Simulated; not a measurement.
A series of calculations on CrCuO2

### Relaxation

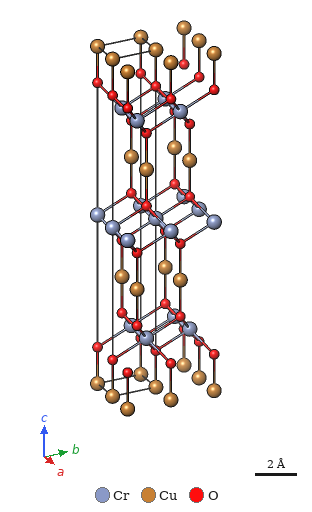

Starting structure of solid CrCuO₂ (built on the CrCuO2-type type). A ball-and-stick model of the conventional cell (3 times the calculation's cell), repeated 2 × 2 × 1 with one cell outlined, seen slightly off an axis. Lengths and directions refer to the drawn axes.

Case: volume × 1.020.

The calculation used an electronic-structure code, DFT r2SCAN, scalar-relativistic, plane waves, PAW.

Input
```yaml
crystal:
  lattice:
    - [1.5007066361, 0.8664333805, 5.7082451021]
    - [-1.5007066361, 0.8664333805, 5.7082451021]
    - [0.0, -1.7328667605, 5.7082451022]
  atoms:
    - { symbol: Cr, position: [0.5, 0.5, 0.5], spin: 2.7 }
    - { symbol: Cu, position: [0.0, 0.0, 0.0], spin: 0.05 }
    - { symbol: O, position: [0.1079636755, 0.1079636755, 0.1079636755] }
    - { symbol: O, position: [0.8920363245, 0.8920363245, 0.8920363245] }
basis:
  ecutwfc: 500
  ecutrho_ratio: 4
kpoints:
  mp_grid: { grid: [10, 10, 10] }
hamiltonian:
  xc: r2scan
scf:
  occupations: { method: gaussian, width: 0.05 }
output:
  forces: true
  stress: true
  eigenvalues: true
  populations: true
magnetization:
  spin_polarized: true
relax:
  f_tol: 0.01
  max_steps: 40
  cell: { stress_tol: 0.1, fix: [volume] }
```

Command:
```bash
dft run input.yaml --threads 4 --pin off --max-ram 7168MiB --backend cpu --events-out ev --progress --plain --runs-dir out
```

Q: Where does the relaxation end?

A: The largest moves relative to the cell, 0.005 Å, are those of O3 and O4. O3 goes along +c. Cu and Cr stay in place. The drawn cell changes at constant volume: a = b 3.001 → 3.009 Å (+0.2 %), c 17.125 → 17.043 Å (−0.5 %). The space group stays R-3m (No. 166). The energy falls by 1.4 meV per cell of the calculation in 3 accepted moves (4 points after the start). The largest force component goes from 0.067 to 0.0012 eV/Å. The pressure goes from −3.66 to −3.21 GPa. The SCF was repeated once at an unchanged geometry on a basis and grid sized afresh for the cell, which shifted the energy by less than 0.05 meV per cell of the calculation at most.

### Relaxation

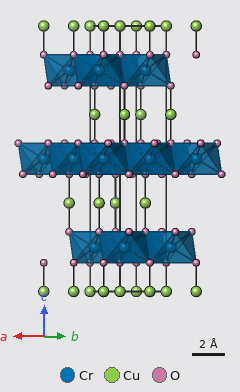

This is the input geometry for a relaxation of crystalline CrCuO2 (built on the CrCuO2-type type). Style: polyhedral. Shown: the conventional cell (3 times the calculation's cell), repeated 2 × 2 × 1 with one cell outlined, from a free direction. Lengths and directions refer to the drawn axes.

Case: volume 10.892 Å^3/atom.

The calculation used DFT r2SCAN, scalar-relativistic, plane waves, PAW.

Input
```yaml
crystal:
  lattice:
    - [1.4943191143, 0.862745543, 5.6325230112]
    - [-1.4943191143, 0.862745543, 5.6325230112]
    - [0.0, -1.7254910857, 5.6325230113]
  atoms:
    - { symbol: Cr, position: [0.5, 0.5, 0.5], spin: 2.72 }
    - { symbol: Cu, position: [0.0, 0.0, 0.0], spin: 0.05 }
    - { symbol: O, position: [0.108344169, 0.108344169, 0.108344169] }
    - { symbol: O, position: [0.891655831, 0.891655831, 0.891655831] }
basis:
  ecutwfc: 500
  ecutrho_ratio: 4
kpoints:
  mp_grid: { grid: [10, 10, 10] }
hamiltonian:
  xc: r2scan
scf:
  occupations: { method: gaussian, width: 0.05 }
output:
  forces: true
  stress: true
  eigenvalues: true
  populations: true
magnetization:
  spin_polarized: true
relax:
  f_tol: 0.01
  max_steps: 40
  cell: { stress_tol: 0.1, fix: [volume] }
```

Command:
```bash
dft run input.yaml --threads 4 --pin off --max-ram 7168MiB --backend cpu --events-out ev --progress --plain --runs-dir out
```

Q: Predict the outcome.

A: The largest moves relative to the cell, 0.006 Å, are those of O3 and O4. O4 goes along +c. Cr and Cu stay in place. The drawn cell changes at constant volume: a = b 2.989 → 2.980 Å (−0.3 %), c 16.898 → 17.000 Å (+0.6 %). Among the contacts that change: Cu2–O3 1.831 → 1.835 Å. The space group stays R-3m (No. 166). After 3 accepted moves (4 points after the start) the energy has fallen by 2.3 meV per cell of the calculation. The largest force component goes from 0.083 to 0.0011 eV/Å. Pressure: 0.97 GPa at the start and 0.35 GPa at the end. The SCF was repeated once at an unchanged geometry on a basis and grid sized afresh for the cell, which shifted the energy by less than 0.05 meV per cell of the calculation at most. The run took 46 s on 4 threads of Arm Neoverse V2, with other jobs on the host, peak memory 0.72 GiB.

### A change

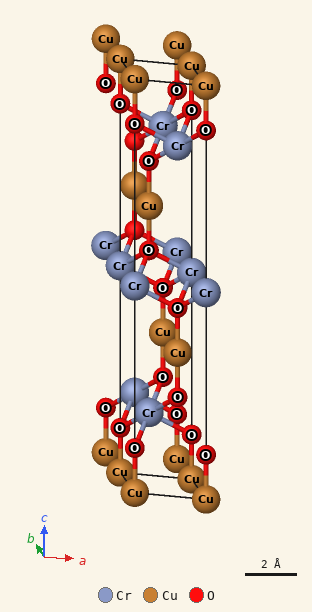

The starting point is crystalline CrCuO$_{2}$ (built on the CrCuO2-type type). Style: ball-and-stick. Shown: the conventional cell (3 times the calculation's cell), repeated 1 × 2 × 1 with one cell outlined, slightly off an axis. Lengths and directions refer to the drawn axes.

Computed with DFT r2SCAN, scalar-relativistic, plane waves, PAW. (plane-wave cutoff 500 eV; k-point mesh 10 × 10 × 10; occupations gaussian; smearing width 0.05 eV; collinear spin)

Now this is done to it. The cell is strained by −2.0 % along a and none across it (volume −2.0 %), the atoms keeping their fractional coordinates. No relaxation follows.

Q: Predict the response.

A: Among the bonded contacts that change: Cr–O 1.990 → 1.968 to 1.990 Å. The space group (tolerance 0.01 Å) goes from R-3m (No. 166) to C2/m (No. 12). The energy rises by 4.3 meV per atom. The pressure goes from 0.0 to 3.5 GPa. The principal stresses (compression positive) are 6.4 GPa along a, 2.9 GPa roughly along [1 3 −1], 1.2 GPa in a general direction near [1 3 1]. The largest forces, 0.21 eV/Å, act on 2 O atoms of the calculation's cell. The absolute magnetisation per cell goes from 3.05 to 3.04 μB (net moment 3.00 and 3.00 μB).

Drawn alike, the variant:

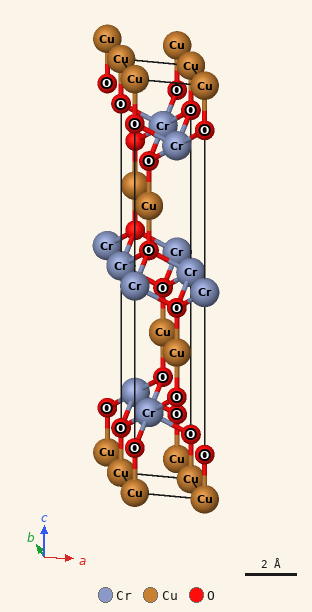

### Distortion

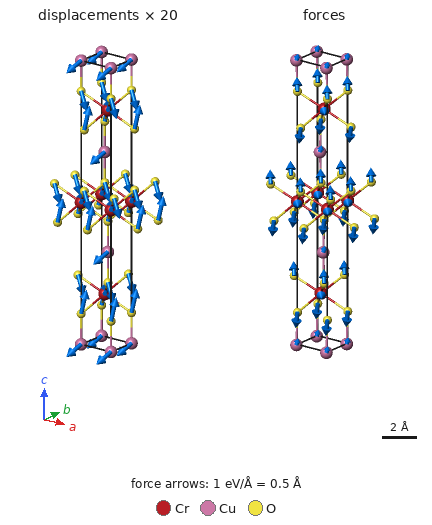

Left: a crystal of CrCuO2 (built on the CrCuO2-type type), with blue arrows for the displacements applied to it (without the part that the change of the cell carries along). Right: the displaced structure with the computed forces. Besides, the cell is strained by +0.6 % roughly along [3 −1 −1], +0.1 % in a general direction near [3 2 0], −0.9 % in a general direction near b (volume −0.2 %). Style: ball-and-stick. Shown: the conventional cell (3 times the calculation's cell), slightly off an axis. Lengths and directions refer to the drawn axes.

Computed with DFT r2SCAN, scalar-relativistic, plane waves, PAW. Set-up: plane-wave cutoff 500 eV; k-point mesh 10 × 10 × 10; occupations gaussian; smearing width 0.05 eV; collinear spin.

How do the forces relate to the distortion?

Atoms are displaced by up to 0.07 Å (root mean square over those that move 0.06 Å) relative to the cell: Cr 0.06 Å roughly along [−1 3 0], Cu 0.06 Å in a general direction near [−1 −2 0]. No relaxation follows. Near-neighbour distances before and after: Cu–O 1.837 → 1.863 to 1.947 Å, Cr–O 1.990 → 1.904 to 2.016 Å. The space group (tolerance 0.01 Å) goes from R-3m (No. 166) to P1 (No. 1). It costs 47.9 meV per atom. The pressure goes from 0.0 to 3.3 GPa. The principal stresses (compression positive) are 6.8 GPa roughly along [1 3 0], 4.8 GPa along [3 1 0], −1.7 GPa along c. The largest force is 2.1 eV/Å, on an O atom. The forces mostly point back along the displacements (cosine −0.90). The absolute magnetisation stays at 3.05 μB per cell.
